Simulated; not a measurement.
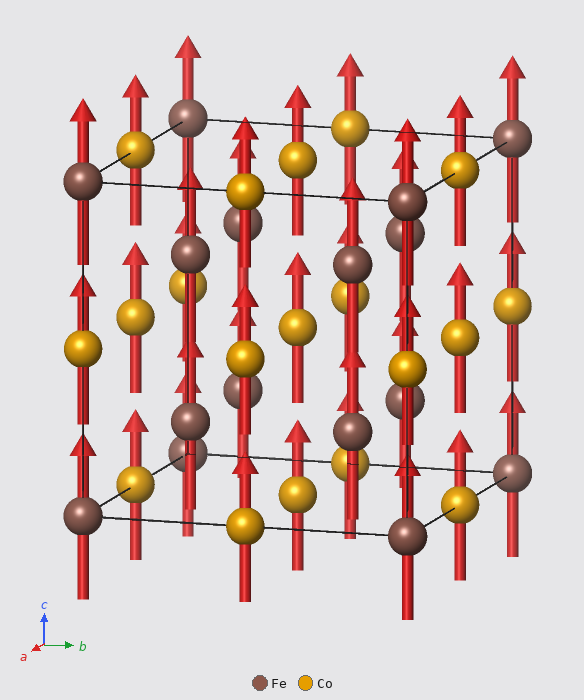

A spheres-only rendering, viewed slightly off an axis. Atoms at the boundary of the simulation cell (the box) are drawn once for each face, edge or corner they touch. Arrows are the site magnetic moments above 0.25 μB; longer means larger, and red and blue are up and down (without spin-orbit coupling the axis itself is arbitrary).

This is the state reached for Fe$_{9}$Co$_{7}$. The numbers come from an electronic-structure code, DFT PBE, scalar-relativistic, plane waves, PAW, using plane waves up to 420 eV, a 6×6×6 sampling of the Brillouin zone, Gaussian smearing of 0.1 eV, collinear spins.

What order do the moments form, and how large are they?

Ferromagnetic (within this cell). Site moments: 9 Fe +2.5 to +2.8 μB and 7 Co +1.8 μB. The net spin moment of the whole cell is 36.9 μB, including what lies between the atoms and on sites without an arrow.

The structure comes from a structure listed in the Materials Project. The geometry was optimised with DFT PBE, scalar-relativistic, plane waves, PAW.

Timing: the PBE cell relaxation behind this (16 atoms in its input) took 10 min (wall time) on 4 threads of Intel Xeon at 2.5 GHz (Skylake/Cascade Lake), with a peak memory of 1.7 GiB. The host was shared, and the program was a development build.
